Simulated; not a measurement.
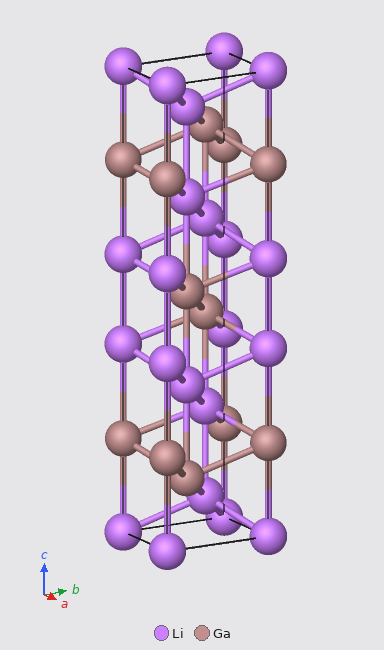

The crystal in a ball-and-stick representation, seen slightly off an axis. The frame is the conventional unit cell; atoms at its boundary are shown with their periodic copies.

Li3Ga2, space group R-3m (No. 166), a = 4.372 Å, b = 4.372 Å, c = 13.815 Å, α = 90.00°, β = 90.00°, γ = 120.00°. The initial geometry was a structure as deposited in the Crystallography Open Database. Earlier steps of the study may have refined or changed the cell and positions. An electronic-structure calculation with the program was run on it.

This one geometry was computed with an electronic-structure code (DFT, plane waves, PAW) at four levels of theory: PBE with spin-orbit coupling, r2SCAN, LDA and PBE.

### Which level gives the highest pressure at this volume, and what does that say about its equilibrium volume?

Highest: PBE with spin-orbit coupling (0.0 GPa) and PBE (0.0 GPa), which points to the largest equilibrium volume. Lowest, with the smallest volume: LDA (-3.7 GPa). Levels within 0.5 GPa of each other can't be told apart.

### How does the band gap change with the level of theory?

All levels give a metal.

### Collect the results in a table.

| level | cutoff (eV) | k-mesh of the run's cell | gap (eV) | pressure (GPa) |
| --- | --- | --- | --- | --- |
| PBE with spin-orbit coupling | 420 | 12×12×12 | metal | 0.0 |
| r2SCAN | 500 | 12×12×12 | metal | -1.1 |
| LDA | 420 | 12×12×12 | metal | -3.7 |
| PBE | 420 | 12×12×12 | metal | 0.0 |

Gaps are taken on the k-mesh or band path of each run.

Wall-clock times with 5 atoms in the input: PBE single point, 94 s; LDA single point, 1.7 min; r2SCAN single point, 2.9 min; PBE single point with spin-orbit coupling, 3.8 min. They ran on one thread of Arm Neoverse V2 (where recorded). The times give a sense of scale, and aren't a controlled comparison. Some hosts were shared, so the times are rough. The program was a development build.
